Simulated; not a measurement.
System: NiGe.

```
Ni Ge
1.0
     5.46115    0.00000    0.00000
     0.00000    3.55144    0.00000
     0.00000    0.00000    6.00220
Ni Ge
4 4
Direct
  0.99743 0.75000 0.19484
  0.00257 0.25000 0.80516
  0.50257 0.25000 0.69484
  0.49743 0.75000 0.30516
  0.80560 0.75000 0.58677
  0.19440 0.25000 0.41323
  0.69440 0.25000 0.08677
  0.30560 0.75000 0.91323
```

Space group Pnma; a structure taken from a database or generated by program, which may or may not match a known phase; changed on purpose from its base cell (volume × 1.06, shape and atoms relaxed); computed pressure about −7 GPa in this cell; computed without spin polarisation.

These are results of DFT PBE, scalar-relativistic, plane waves, PAW, not measurements.

Predict the valence pseudo-density and electron localisation function between the atoms.

Ni–Ge (2.39 Å): ρ at the midpoint is about 0.43 e/Å³; the ELF is about 0.40 at the midpoint.
Ni–Ge (2.46 Å): ρ at the midpoint is about 0.39 e/Å³; the ELF is about 0.45 at the midpoint.

Does the calculation give a band gap?

It is metallic or semimetallic at this level of theory: no gap opens.

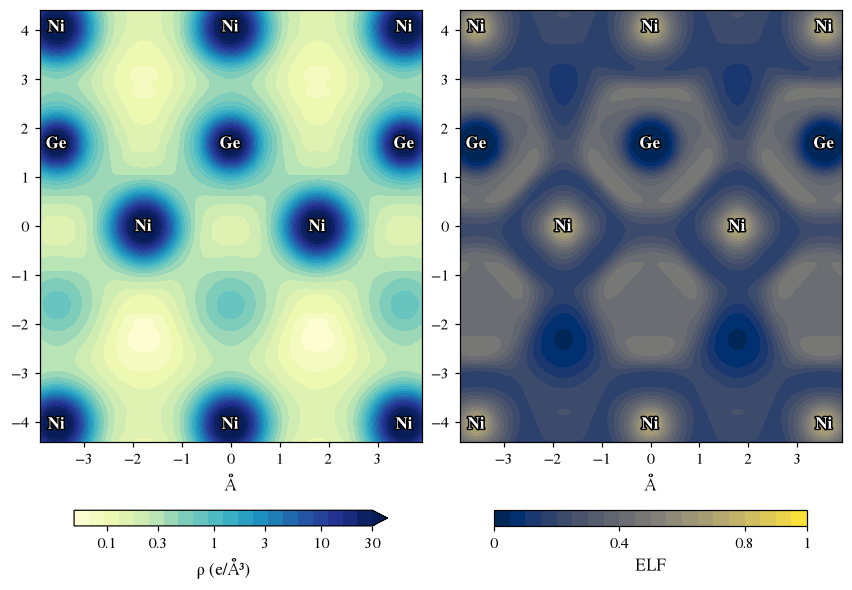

Computed valence pseudo-density and electron localisation function on the (101) plane of the conventional cell, in this order. Atoms just off the plane (Ge, 0.8 Å away) can leave unmarked features too.

The density is the valence pseudo-density of a PAW calculation; it isn't the true density close to the nuclei.

Run time: the PBE fixed-volume relaxation behind this (8 atoms in its input) took 2.3 min of wall time on 4 threads of Intel Xeon Platinum 8259CL (Skylake/Cascade Lake), with a peak memory of 1.4 GiB. The command was `dft run input.yaml --threads 4 --pin off --max-ram 8192MiB --backend cpu --events-out ev --progress --plain --runs-dir out`. The host was shared, so the time is rough. The program was a development build.
